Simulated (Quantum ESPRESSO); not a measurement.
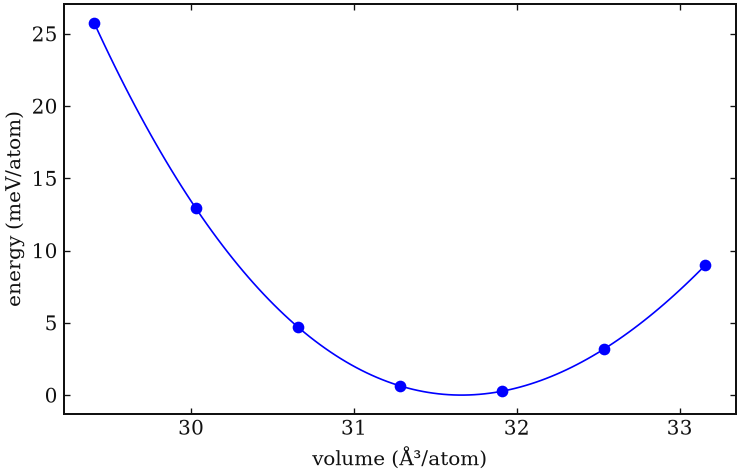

The figure shows the energy against volume for SnTe, space group Fm-3m (No. 225).

Cell as given: a = 4.456 Å, b = 4.456 Å, c = 4.456 Å, α = 60.00°, β = 60.00°, γ = 60.00°; 2 atoms.

Computed with Quantum ESPRESSO 7.5: plane-wave DFT, no spin polarisation; energies at scaled volumes of the given cell, shape and fractions fixed, counted from the fit's minimum, third-order Birch-Murnaghan fit. Level: PW91 with D4.

```csv
setting,value
k mesh,7×7×7
occupations,Fermi–Dirac
smearing width,0.05 eV
potentials,PseudoDojo 0.4.1 SR PBE standard
wave cutoff,1088 eV
density cutoff,4354 eV
```

Give the values behind the plot as a table.

| volume (Å³/atom) | energy (meV/atom) |
| --- | --- |
| 29.40 | 25.76 |
| 30.03 | 12.93 |
| 30.66 | 4.71 |
| 31.28 | 0.64 |
| 31.91 | 0.25 |
| 32.53 | 3.19 |
| 33.16 | 8.98 |

Caveats: potentials made for another functional.

Timing: the PW91+D4 equation of state behind this (2 atoms in its input) took 2.2 min of wall time on one thread of Intel Xeon Platinum 8581C (Emerald Rapids). The host was shared with other jobs.
